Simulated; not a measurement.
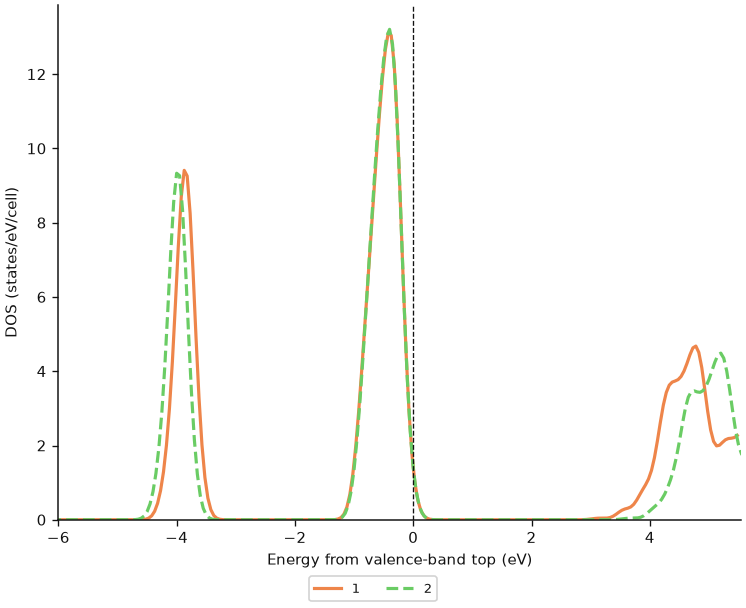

Total densities of states of RbHS, space group P2_1/m (No. 11), 6 atoms in the cell, by two methods on the same cell. The curves are built from the levels of the k mesh with Gaussians 0.3 eV wide, which also blur the band edges. Each is counted from its own valence-band top.

### Which curve is which? The methods: PBE, r2SCAN.

1 is PBE; 2 is r2SCAN. PBE gives a gap of 3.15 eV and r2SCAN gives a gap of 3.67 eV.

Settings. PBE: DFT, PBE, plane waves, PAW, no spin polarisation, 6×6×4 k mesh, 420 eV cutoff. r2SCAN: DFT, r2SCAN, plane waves, PAW, no spin polarisation, 6×6×4 k mesh, 500 eV cutoff.

Of two timed runs behind this (inputs of 6 atoms), the shorter took 4.3 s of wall time and the longer 8.9 s, on 4 threads of Arm Neoverse V1. The hosts were shared, and the program was a development build.
